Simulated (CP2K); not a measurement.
# Energy of Ta along an even scaling of the cell

System: Ta (1 atom in the cell).
Method: Kohn-Sham DFT of a periodic cell, PBEsol, GTH-PBE with UZH-TZVP basis, no spin polarisation (CP2K 2026.2).

The 6 runs differ only in the geometry, by an even scaling of the cell at fixed fractional positions. The structure derives from an entry of the Crystallography Open Database.

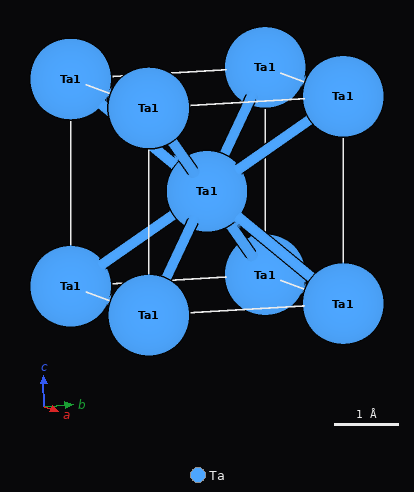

Figure 1. The structure of run 4 (ball-and-stick view of the cell 2 times as large as that of the calculation, set on its symmetry axes, seen slightly off an axis; atoms are numbered from 1 in the order of the input). An atom can appear more than once, as a periodic image.

## Input of run 4
```
&GLOBAL
  PROJECT ta_eos
  RUN_TYPE ENERGY_FORCE
  PRINT_LEVEL LOW
&END GLOBAL
&FORCE_EVAL
  METHOD QS
  STRESS_TENSOR ANALYTICAL
  &DFT
    BASIS_SET_FILE_NAME BASIS_MOLOPT_UZH
    POTENTIAL_FILE_NAME POTENTIAL_UZH
    WFN_RESTART_FILE_NAME previous-RESTART.kp
    &MGRID
      CUTOFF 450
      REL_CUTOFF 60
      NGRIDS 4
    &END MGRID
    &QS
      METHOD GPW
      EPS_DEFAULT 1.0E-10
    &END QS
    &KPOINTS
      SCHEME MONKHORST-PACK 11 11 11
      GAMMA_CENTERED T
      SYMMETRY T
      SYMMETRY_BACKEND SPGLIB
    &END KPOINTS
    &SCF
      SCF_GUESS RESTART
      EPS_SCF 1.0E-6
      MAX_SCF 100
      ADDED_MOS 11
      CHOLESKY OFF
      EPS_EIGVAL 1.0E-7
      &DIAGONALIZATION ON
        ALGORITHM STANDARD
      &END DIAGONALIZATION
      &MIXING ON
        METHOD BROYDEN_MIXING
        ALPHA 0.4
        BETA 1.5
        NBUFFER 8
      &END MIXING
      &SMEAR ON
        METHOD FERMI_DIRAC
        ELECTRONIC_TEMPERATURE [K] 580.226
      &END SMEAR
    &END SCF
    &XC
      &XC_FUNCTIONAL
        &GGA_X_PBE_SOL
        &END GGA_X_PBE_SOL
        &GGA_C_PBE_SOL
        &END GGA_C_PBE_SOL
      &END XC_FUNCTIONAL
    &END XC
    &PRINT
      &KPOINTS ON
      &END KPOINTS
      &MULLIKEN ON
      &END MULLIKEN
      &MO ON
        ENERGIES T
        OCCUPATION_NUMBERS T
        &EACH
          QS_SCF 0
        &END EACH
        ADD_LAST NUMERIC
      &END MO
    &END PRINT
  &END DFT
  &SUBSYS
    &CELL
      A 2.8790424748 0.0000000000 0.0000000000
      B -0.9596808249 2.7143872763 0.0000000000
      C -0.9596808249 -1.3571936382 2.3507283371
      PERIODIC XYZ
    &END CELL
    &COORD
      SCALED
      Ta  0.0000000000 0.0000000000 0.0000000000
    &END COORD
    &KIND Ta
      BASIS_SET TZVP-MOLOPT-PBE-GTH-q13
      POTENTIAL GTH-PBE-q13
    &END KIND
    &PRINT
      &ATOMIC_COORDINATES ON
      &END ATOMIC_COORDINATES
      &CELL ON
      &END CELL
      &SYMMETRY ON
      &END SYMMETRY
    &END PRINT
  &END SUBSYS
  &PRINT
    &FORCES ON
    &END FORCES
    &STRESS_TENSOR ON
    &END STRESS_TENSOR
  &END PRINT
&END FORCE_EVAL
```

Command:
```bash
OMP_NUM_THREADS=1 cp2k.psmp -i ta_eos.inp -o ta_eos.out
```

Run 3 differs from it as follows:
```diff
-      A 2.8790424748 0.0000000000 0.0000000000
-      B -0.9596808249 2.7143872763 0.0000000000
-      C -0.9596808249 -1.3571936382 2.3507283371
+      A 2.8409049713 0.0000000000 0.0000000000
+      B -0.9469683238 2.6784308933 0.0000000000
+      C -0.9469683238 -1.3392154467 2.3195891959
```

## Results, with one run withheld

```csv
run,volume per atom (Å³),"free energy per atom, from the lowest run given (meV)",pressure (GPa)
1,16.930,16.17,9.80
2,17.290,0.00,4.68
3,17.650,?,?
4,18.371,12.39,−7.65
5,18.731,33.34,−10.94
6,19.091,61.32,−13.90
```

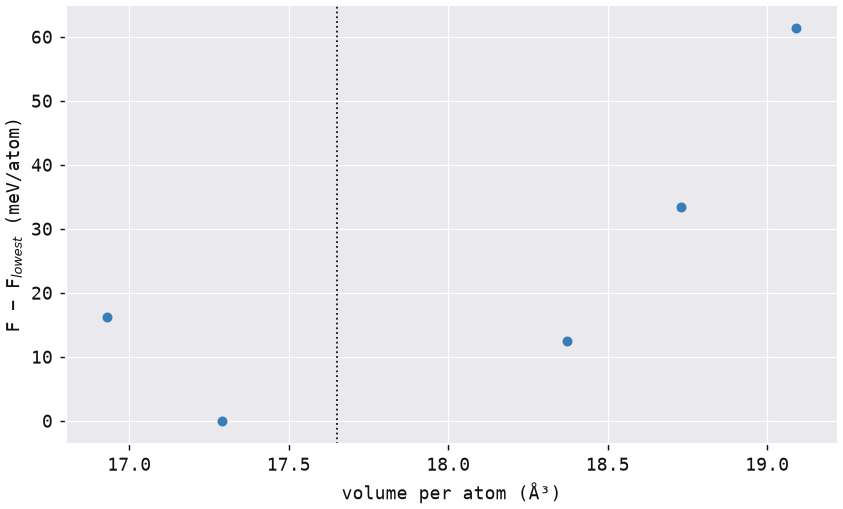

Figure 2. Free energy per atom of the runs given; the dotted line marks run 3.

What should run 3 give?

A cubic polynomial in V^(−2/3) (the Birch–Murnaghan form), fitted to the 5 runs given, misses them by at most 0.02 meV per atom. With x = V^(−2/3) − 0.14533 Å⁻², it reads F = 0.20729 − 5131.6 x + 1.1952e+06 x² + 1.8358e+06 x³ (meV per atom). At run 3 it gives −5.28 meV per atom, and the run itself gives −5.26. The slope of the fit gives a pressure −dF/dV of 0.11 GPa there, and the run prints 0.09 GPa. The fit has its minimum at 17.659 Å³ per atom, where V d²F/dV² gives 212 GPa: the bulk modulus at this level, since symmetry fixes the shape and the positions.

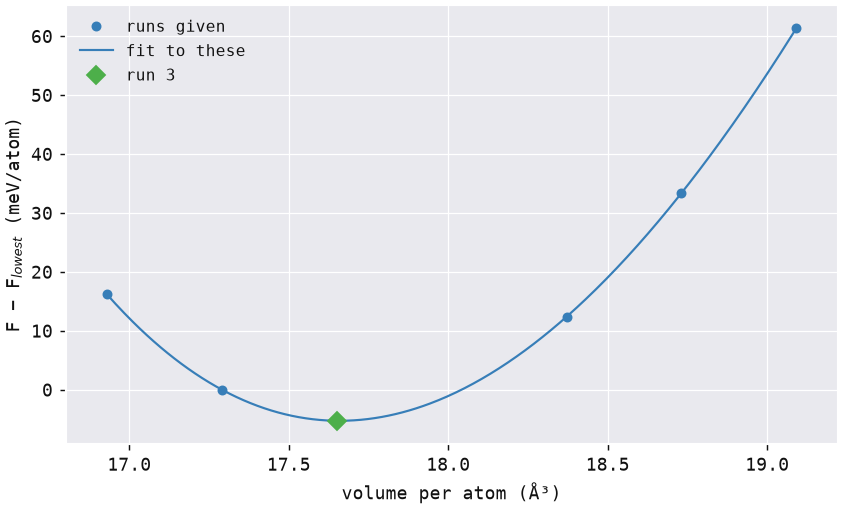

Figure 3. The fit and the withheld run.

## Some lines of the output (run 3)
```
[...]
 CELL| Volume [angstrom^3]:                                            17.650143
 CELL_REF| Volume [angstrom^3]:                                        17.650143
                        Smear method:                                FERMI_DIRAC
  Step     Update method      Time    Convergence         Total energy    Change
  Fermi energy:                                                 0.48705699199418
  Total energy:                                               -58.10550688672890
  Total energy (extrapolated to T->0):                        -58.10538473324298
 MO| E(Fermi):            0.487057 a.u.         13.253495 eV
```

Notes: Spin–orbit coupling is left out, which matters for Ta.

Timing: 6 timed runs behind this (PBEsol single point) took 80 to 86 s of wall time each (median 84 s), on one thread of Intel Xeon Platinum 8488C (Sapphire Rapids). The hosts were shared, so the times are rough.
